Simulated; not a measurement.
# Geometry relaxation of V2O3 (part 1 of 2)

The run: geometry relaxation of V2O3 (R-3c, 10 atoms in the cell). Method and program: DFT, PBE, plane-wave PAW, default files, scalar-relativistic, spin-polarised.

Its volume is 0.98 times that of the source entry. It belongs to a series of runs on one base structure; here: volume scaled by 0.98, ions relaxed. Figures and captions count atoms from 1; the log counts them from 0 in places.

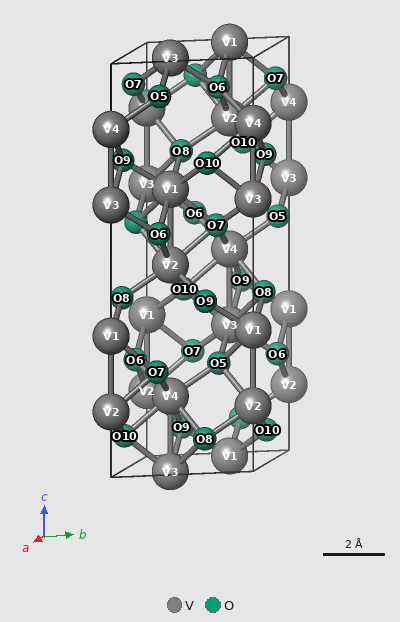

*The starting structure (ball-and-stick view of the cell 3 times as large as that of the calculation, set on its symmetry axes, seen slightly off an axis; atoms are numbered from 1 in the order of the input).*

The input:
```yaml
crystal:
  lattice:
    - [2.4543235837, 1.4170043817, 4.6321313761]
    - [-2.4543235837, 1.4170043817, 4.6321313761]
    - [0.0, -2.8340087634, 4.6321313761]
  atoms:
    - { symbol: V, position: [0.3414049223, 0.3414049223, 0.3414049223], spin: 2.0 }
    - { symbol: V, position: [0.1585950777, 0.1585950777, 0.1585950777], spin: 2.0 }
    - { symbol: V, position: [0.6585950777, 0.6585950777, 0.6585950777], spin: 2.0 }
    - { symbol: V, position: [0.8414049223, 0.8414049223, 0.8414049223], spin: 2.0 }
    - { symbol: O, position: [0.9269047914, 0.25, 0.5730952086] }
    - { symbol: O, position: [0.5730952086, 0.9269047914, 0.25] }
    - { symbol: O, position: [0.25, 0.5730952086, 0.9269047914] }
    - { symbol: O, position: [0.0730952086, 0.75, 0.4269047914] }
    - { symbol: O, position: [0.4269047914, 0.0730952086, 0.75] }
    - { symbol: O, position: [0.75, 0.4269047914, 0.0730952086] }
magnetization:
  spin_polarized: true
kpoints:
  mp_grid: { grid: [9, 9, 9] }
scf:
  occupations: { method: fermi_dirac, width: 0.05 }
hamiltonian:
  xc: pbe
  pseudopotentials: { kind: paw }
output:
  forces: true
  stress: true
  populations: true
  efg:
    quadrupole_moments_barn: { V: -0.052, O: -0.02558 }
    contact_densities: true
  write_density: true
  write_potential: true
  elf: true
  volumetric_format: npy
relax:
  f_tol: 0.02
  max_steps: 60
```

Run on 4 threads of AMD EPYC (Zen 5), 64 GiB of memory available, shared host.

Run as:
```bash
dft run input.yaml --threads 4 --pin off --max-ram 8192MiB --backend cpu --events-out ev --progress --plain --runs-dir out
```

Log:
```
Warning: output.stress: scf.convergence.dr2_threshold = 1e-7 eV (the SCF's general default) is looser than the 1e-9 eV advised for a printed stress (1e-10 eV for each atom of the cell: 10). What an SCF threshold leaves in a stress goes as its square root, and in the free energy as the threshold itself, and one threshold admits the most on a small cell: of the crystals measured, under no hybrid functional and no lock of the moments, on runs that ended without the residual-converged pass, on stresses that held no estimate of that error, the worst erred by over 100 MPa in a component at 1e-7 eV an atom and by under 5 at 1e-10. Every solve of this run answers to scf.convergence.dr2_threshold, and the tensor of one is reported: a single SCF on the reported geometry and on this run's grids (its basis.xc_grid and basis.ecutrho_ratio typed), with scf.convergence.dr2_threshold at 1e-9 eV or tighter, prints it and tightens no other solve. Else set scf.convergence.dr2_threshold to 1e-9 eV or tighter. The threshold is an SCF's pass mark: one that does not reach it within its budget of iterations ends unconverged, or closes short of it on a stop that the run arms, and scf.convergence.dr2_threshold's page says what that costs each kind of run
Engine: dft, x86_64-unknown-linux-gnu
Pseudopotentials: kind: paw
Pseudopotential: V, paw, valence charge 13, recommended cutoff 420 eV (normal), V.paw
Pseudopotential: O, paw, valence charge 6, recommended cutoff 420 eV (normal), O.paw
Functional definition: PBE
  parameter kappa = 0.804
  parameter beta = 0.06672455060314922
  exchange = pbe_x(kappa = kappa, mu = beta*pi^2/3)
  correlation = pbe_c(beta = beta)
Crystal: 10 atoms, lattice volume = 96.657 Å³
Basis set: ecut = 420 eV, 1875 PW (Γ), exchange–correlation on 80×80×80 points (8 copies of the dense FFT grid, shifted against one another)
Bands: 58, of which v1, the nominal top of the filled ones, is band 44 counted from 1 (43 counted from 0)
Symmetry: 12 space group operations
Space group: R-3c (ITA 167), of the structure as read, at distance tolerance 4.6e-5 Å
Magnetic group: BNS 167.103 (UNI 1333), of the structure as read, at distance tolerance 4.6e-5 Å
k-points: 85 of 729
Non-local potential: V, projectors of the file, l = 0: 3, l = 1: 2, l = 2: 3, l = 3: 1
Non-local potential: O, projectors of the file, l = 0: 2, l = 1: 2, l = 2: 1
PAW form: soft (Blöchl's): semilocal exchange-correlation on the pseudo side does not see the compensation charge
PAW one-centre angular grid: V, 590 points (default); XC on 64 Gauss nodes
PAW one-centre angular grid: O, 110 points (default); XC on 64 Gauss nodes
Initial density: superposition of atomic densities (chi_scale 0.1, normalization cell, long waves kept (reshape's long-wave potential 0.00 eV rms))
Starting moments: Σ|m| = 8 μB on 4 of 10 sites
Initial wavefunctions: pseudopotential atomic-orbital guess
Functional: x = pbe(κ = 0.804, μ = 0.2195149727645171), c = pbe(β = 0.06672455060314922)
SCF iter   1: F=—  HF=-15060.037961 eV  |F-HF|=—  |Δ(HF+E_count)|=         —  Δρ=3.90e-2 (↑3.76e-2 ↓3.90e-2)  dr2=3.78e0  dr2_m=3.95e-1  M=6.470 μB ∫|m|=6.968 μB  β_m=0.30  ethr=3.10e-3  ⟨swp⟩=6.4  Hψ=34139  notcnv=0  defer=4
Mixer restart at iter 1: flushing history
preconditioner: auto → Kerker (q_TF=auto, 2.686 Å⁻¹)  [metal: Δε(μ)=0.003 eV  Ē_g=10.178 eV  σ=0.050 eV  W_gap=0.01  n_scr=26 (ndim 8)  ℏωp=28.3 eV  f_vac=0.000  D(μ)=10.69/eV (n_scr^D=144)]
spin=Collinear: Kerker preconditioning applied to the charge; magnetization (m = ρ↑ − ρ↓) channel mixes plain (no charge-response kernel on spin).
SCF iter   2: F=—  HF=-15060.994104 eV  |F-HF|=—  |Δ(HF+E_count)|=   9.56e-1  Δρ=3.14e-2 (↑2.65e-2 ↓3.14e-2)  dr2=2.36e0  dr2_m=2.64e-1  M=6.258 μB ∫|m|=6.737 μB  β_m=0.65  ethr=3.10e-3  ⟨swp⟩=2.0  Hψ=12761  notcnv=0  defer=670
SCF iter   3: F=—  HF=-15061.890820 eV  |F-HF|=—  |Δ(HF+E_count)|=   8.97e-1  Δρ=1.18e-2 (↑1.05e-2 ↓1.18e-2)  dr2=2.71e-1  dr2_m=7.88e-2  M=5.392 μB ∫|m|=5.790 μB  β_m=0.82  ethr=2.68e-3  ⟨swp⟩=2.4  Hψ=15529  notcnv=0  defer=670
SCF iter   4: F=—  HF=-15062.021416 eV  |F-HF|=—  |Δ(HF+E_count)|=         —  Δρ=1.36e-2 (↑1.36e-2 ↓5.76e-3)  dr2=9.15e-2  dr2_m=7.13e-2  M=4.529 μB ∫|m|=4.757 μB  β_m=0.82  ethr=3.08e-4  ⟨swp⟩=2.8  Hψ=17367  notcnv=0  defer=632
Mixer restart at iter 4: flushing history
SCF iter   5: F=—  HF=-15062.038520 eV  |F-HF|=—  |Δ(HF+E_count)|=   1.71e-2  Δρ=4.20e-3 (↑2.12e-3 ↓4.20e-3)  dr2=1.98e-2  dr2_m=3.55e-3  M=4.495 μB ∫|m|=4.700 μB  β_m=0.84  ethr=1.04e-4  ⟨swp⟩=2.3  Hψ=19150  notcnv=0  defer=632
SCF iter   6: F=—  HF=-15062.038468 eV  |F-HF|=—  |Δ(HF+E_count)|=   5.26e-5  Δρ=2.66e-3 (↑2.66e-3 ↓1.17e-3)  dr2=9.19e-3  dr2_m=1.36e-3  M=4.464 μB ∫|m|=4.651 μB  β_m=0.80  ethr=2.25e-5  ⟨swp⟩=2.1  Hψ=19784  notcnv=0  defer=592
SCF iter   7: F=—  HF=-15062.038715 eV  |F-HF|=—  |Δ(HF+E_count)|=   2.47e-4  Δρ=4.46e-4 (↑3.89e-4 ↓4.46e-4)  dr2=1.06e-3  dr2_m=1.10e-5  M=4.459 μB ∫|m|=4.640 μB  β_m=0.90  ethr=1.04e-5  ⟨swp⟩=2.0  Hψ=16024  notcnv=0  defer=593
SCF iter   8: F=—  HF=-15062.039158 eV  |F-HF|=—  |Δ(HF+E_count)|=   4.43e-4  Δρ=1.91e-4 (↑1.91e-4 ↓1.72e-4)  dr2=1.92e-4  dr2_m=2.68e-6  M=4.457 μB ∫|m|=4.636 μB  β_m=0.93  ethr=1.21e-6  ⟨swp⟩=2.0  Hψ=13460  notcnv=0  defer=593
SCF iter   9: F=—  HF=-15062.039225 eV  |F-HF|=—  |Δ(HF+E_count)|=   6.72e-5  Δρ=1.32e-4 (↑1.32e-4 ↓1.09e-4)  dr2=4.28e-5  dr2_m=1.27e-6  M=4.456 μB ∫|m|=4.634 μB  β_m=0.96  ethr=2.18e-7  ⟨swp⟩=2.0  Hψ=14679  notcnv=0  defer=593
SCF iter  10: F=—  HF=-15062.039229 eV  |F-HF|=—  |Δ(HF+E_count)|=   4.06e-6  Δρ=2.40e-5 (↑2.40e-5 ↓1.24e-5)  dr2=6.44e-7  dr2_m=1.78e-7  M=4.456 μB ∫|m|=4.635 μB  β_m=0.98  ethr=4.86e-8  ⟨swp⟩=2.1  Hψ=14531  notcnv=0  defer=593
SCF iter  11: F=-15062.039230 eV  HF=-15062.039230 eV  |F-HF|=8.74e-8  |Δ(HF+E_count)|=   1.07e-6  Δρ=8.39e-6 (↑8.39e-6 ↓4.98e-6)  dr2=1.35e-7  dr2_m=5.30e-9  M=4.456 μB ∫|m|=4.635 μB  ethr=7.32e-10  ⟨swp⟩=6.0  Hψ=58698  notcnv=0
SCF 1 converged in 11 iterations: F = -15062.039230 eV  dr2 = 1.35e-7
  greatest PAW one-centre occupation: 1.000 electrons in one spin orbital (limit 2), on the V atom at site 3 (counted from 0), in its partial waves of l = 0
relax step   1: F+E_penalty+E_count = -15062.03923017 eV  Δ(F+E_penalty+E_count) = +0.000e0 eV  max|allowed force component| = 8.017e-2 eV/Å  Δτ_max = 0.0000 Å  (11 SCF iters, dr2 threshold 1.00e-5 eV, accepted)
Initial density: handed on by an earlier stage of this run
Starting moments: Σ|m| = 8 μB on 4 of 10 sites; this step starts from the density that it was given
Initial wavefunctions: those handed on with the density
iter 1 solved again at ethr=1.88e-7 eV; its pass at ethr=3.10e-3 eV (dr2=1.66e-4 eV) is discarded
SCF iter   1: F=—  HF=-15062.040282 eV  |F-HF|=—  |Δ(HF+E_count)|=         —  Δρ=4.66e-4 (↑4.66e-4 ↓4.58e-4)  dr2=1.71e-4  dr2_m=9.93e-5  M=4.447 μB ∫|m|=4.625 μB  β_m=0.65  ethr=1.88e-7  ⟨swp⟩=2.0  Hψ=27245  notcnv=0  defer=593
preconditioner: auto → Kerker (q_TF=auto, 2.381 Å⁻¹)  [metal: Δε(μ)=0.004 eV  Ē_g=9.902 eV  σ=0.050 eV  W_gap=0.02  n_scr=20 (ndim 8)  ℏωp=28.3 eV  f_vac=0.023  D(μ)=2.96/eV (n_scr^D=20)]
spin=Collinear: Kerker preconditioning applied to the charge; magnetization (m = ρ↑ − ρ↓) channel mixes plain (no charge-response kernel on spin).
SCF iter   2: F=—  HF=-15062.040355 eV  |F-HF|=—  |Δ(HF+E_count)|=   7.31e-5  Δρ=1.98e-4 (↑1.98e-4 ↓1.80e-4)  dr2=3.37e-5  dr2_m=1.57e-5  M=4.447 μB ∫|m|=4.625 μB  β_m=0.65  ethr=1.88e-7  ⟨swp⟩=2.4  Hψ=14421  notcnv=0  defer=593
SCF iter   3: F=—  HF=-15062.040367 eV  |F-HF|=—  |Δ(HF+E_count)|=   1.19e-5  Δρ=2.50e-5 (↑2.45e-5 ↓2.50e-5)  dr2=1.64e-6  dr2_m=6.09e-8  M=4.446 μB ∫|m|=4.624 μB  β_m=0.68  ethr=3.83e-8  ⟨swp⟩=2.2  Hψ=14690  notcnv=0  defer=593
SCF iter   4: F=-15062.040367 eV  HF=-15062.040367 eV  |F-HF|=3.63e-8  |Δ(HF+E_count)|=   2.32e-8  Δρ=1.16e-5 (↑1.16e-5 ↓1.06e-5)  dr2=1.98e-7  dr2_m=1.92e-8  M=4.447 μB ∫|m|=4.624 μB  ethr=4.56e-10  ⟨swp⟩=6.3  Hψ=58540  notcnv=0
SCF 2 converged in 4 iterations: F = -15062.040367 eV  dr2 = 1.98e-7
relax step   2: F+E_penalty+E_count = -15062.04036668 eV  Δ(F+E_penalty+E_count) = -1.137e-3 eV  max|allowed force component| = 3.629e-2 eV/Å  Δτ_max = 0.0035 Å  (4 SCF iters, dr2 threshold 4.02e-7 eV, accepted)
SCF iter   1: F=—  HF=-15062.040616 eV  |F-HF|=—  |Δ(HF+E_count)|=         —  Δρ=1.63e-4 (↑1.63e-4 ↓1.49e-4)  dr2=2.68e-5  dr2_m=5.21e-6  M=4.444 μB ∫|m|=4.621 μB  β_m=0.65  ethr=5.88e-7  ⟨swp⟩=2.0  Hψ=17536  notcnv=0  defer=593
preconditioner: auto → Kerker (q_TF=auto, 2.381 Å⁻¹)  [metal: Δε(μ)=0.006 eV  Ē_g=9.898 eV  σ=0.050 eV  W_gap=0.03  n_scr=20 (ndim 8)  ℏωp=28.3 eV  f_vac=0.023  D(μ)=2.96/eV (n_scr^D=20)]
spin=Collinear: Kerker preconditioning applied to the charge; magnetization (m = ρ↑ − ρ↓) channel mixes plain (no charge-response kernel on spin).
SCF iter   2: F=—  HF=-15062.040619 eV  |F-HF|=—  |Δ(HF+E_count)|=   2.78e-6  Δρ=7.22e-5 (↑7.22e-5 ↓6.07e-5)  dr2=5.48e-6  dr2_m=9.94e-7  M=4.443 μB ∫|m|=4.621 μB  β_m=0.65  ethr=3.05e-8  ⟨swp⟩=2.1  Hψ=14179  notcnv=0  defer=593
SCF iter   3: F=—  HF=-15062.040620 eV  |F-HF|=—  |Δ(HF+E_count)|=   1.53e-6  Δρ=1.65e-5 (↑1.61e-5 ↓1.65e-5)  dr2=5.97e-7  dr2_m=3.31e-8  M=4.443 μB ∫|m|=4.620 μB  β_m=0.70  ethr=6.23e-9  ⟨swp⟩=2.4  Hψ=14959  notcnv=0  defer=593
SCF iter   4: F=-15062.040620 eV  HF=-15062.040620 eV  |F-HF|=3.42e-8  |Δ(HF+E_count)|=   4.17e-8  Δρ=5.00e-6 (↑5.00e-6 ↓4.88e-6)  dr2=8.31e-8  dr2_m=2.49e-9  M=4.443 μB ∫|m|=4.620 μB  ethr=1.14e-10  ⟨swp⟩=6.0  Hψ=57346  notcnv=0
SCF 3 converged in 4 iterations: F = -15062.040620 eV  dr2 = 8.31e-8
relax step   3: F+E_penalty+E_count = -15062.04062039 eV  Δ(F+E_penalty+E_count) = -2.537e-4 eV  max|allowed force component| = 1.693e-2 eV/Å  Δτ_max = 0.0022 Å  (4 SCF iters, accepted)
```

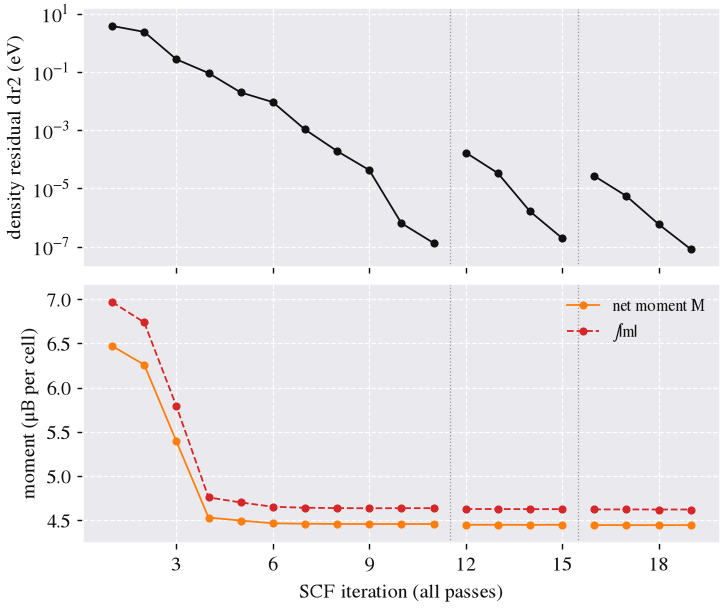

*Convergence of the self-consistent field: density residual dr2 and magnetic moment against the SCF iteration. The dotted lines part the SCF passes of the relaxation: geometry steps, rejected trials and re-solves on a re-selected basis.*

The passes take 11, 4 and 4 iterations. The net moment goes from 6.5 to 4.4 μB per cell.

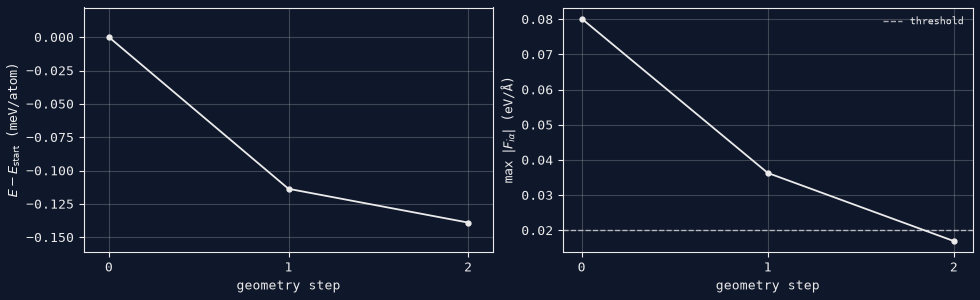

*Progress of the relaxation, step by step (the first geometry is step 0 here and step 1 in the log).*

The largest moves, 0.006 Å, are those of O5, O6, O7, O8, O9 and O10. By element the largest moves are O 0.006 Å, V 0.002 Å. The cell stays as it was. Among the contacts that change: V1–V2 2.540 → 2.535 Å. The space group stays R-3c (No. 167). Over 2 geometry steps the energy falls by 0.1 meV per atom. Largest force component: 0.08 eV/Å at the start, 0.017 eV/Å at the end. (Atoms are counted from 1 in the order of the input.)

```
NSCF: frozen V_eff on 85 k-points
the band table was solved once a step of the walk had ended and its energy, with any forces and stress, was formed, with the checks that follow a solve (41708 applications of the Hamiltonian). They found nothing against the state; the energy, forces and stress were not computed again (output.eigenvalues in the input reference)
SCF converged after 4 iterations
Magnetization: 4.4433 μB (46.2217 up, 41.7783 down)
Absolute magnetization: 4.6213 μB (∫|ρ↑−ρ↓|, with the PAW one-centre terms)
Spin contamination: 0.0962 ħ² per cell (⟨S²⟩ above its minimum at these occupations)
Per-site moments (μB) at R_I (Å): [(0.840944722163977, 0.8095043788036822), (0.8409447221639762, 0.8095043788036823), (0.8409447221639766, 0.8095043788036822), (0.8409447221639762, 0.8095043788036821), (-0.004147686939346211, 0.8095043788036821), (-0.004147686939346157, 0.8095043788036821), (-0.004147686939346248, 0.8095043788036821), (-0.004147686939345999, 0.8095043788036825), (-0.004147686939345975, 0.8095043788036822), (-0.004147686939346037, 0.8095043788036823)]
Free energy (F): -15062.040620 eV
Harris-Foulkes:  -15062.040620 eV  (|F-HF|=3.42e-8)
Internal energy: -15062.013787 eV  (E = F + TS)
E sigma→0 (E₀):  -15062.027203 eV
Entropy (-TS):   -0.026834 eV (-2.683 meV/atom)
Fermi energy:    13.644302 eV
--- Per-component energies (eV) ---
  E_band       = -706.085490
  E_kinetic    = 2399.152714
  E_local      = -6036.979923  (includes V_loc(G=0)·N_el)
  E_nonlocal   = 103.894062
  E_hartree    = 2528.093460
  E_xc         = -964.320779
  E_vxc        = -1226.483855  (∫ρ·V_xc dr)
  E_paw        = -5398.540335  (= ΣΔE_a)
  E_vpaw       = -1001.883747  (= ΣTr[D̂ρ^β])
  E_aug_tail   = 0.015729  (compensation charges beyond the density's cutoff)
  E_ewald      = -7693.328715
  E_smearing   = -0.026834  (= −TS)
  E_closure    = 0.000000  (closes the sum)
  Σ components = -15062.040620   (vs F -15062.040620, Δ=0.00e0)
--- Forces (eV/Å), atoms counted from 1 ---
  atom   1  V     -0.00000000    -0.00000000     0.01692531
  atom   2  V     -0.00000000     0.00000000    -0.01692531
  atom   3  V      0.00000000     0.00000000    -0.01692531
  atom   4  V      0.00000000    -0.00000000     0.01692531
  atom   5  O     -0.00343507    -0.00594972    -0.00000000
  atom   6  O      0.00687014     0.00000000    -0.00000000
  atom   7  O     -0.00343507     0.00594972    -0.00000000
  atom   8  O      0.00343507     0.00594972     0.00000000
  atom   9  O     -0.00687014    -0.00000000     0.00000000
  atom  10  O      0.00343507    -0.00594972     0.00000000
  max |Σ_I F_I| component: 4.77e-18 eV/Å
--- Stress (GPa, compression-positive) ---
        0.086808      -0.000000      -0.000000
       -0.000000       0.086808      -0.000000
       -0.000000      -0.000000       6.841541
  P = ⅓ Tr σ = 2.3384 GPa (23.384 kbar)
```

Time and hardware: the run behind this (10 atoms in its input) took 16 s on 4 threads of AMD EPYC 9R45 (Zen 5). The machine was shared, and the program was a development build.
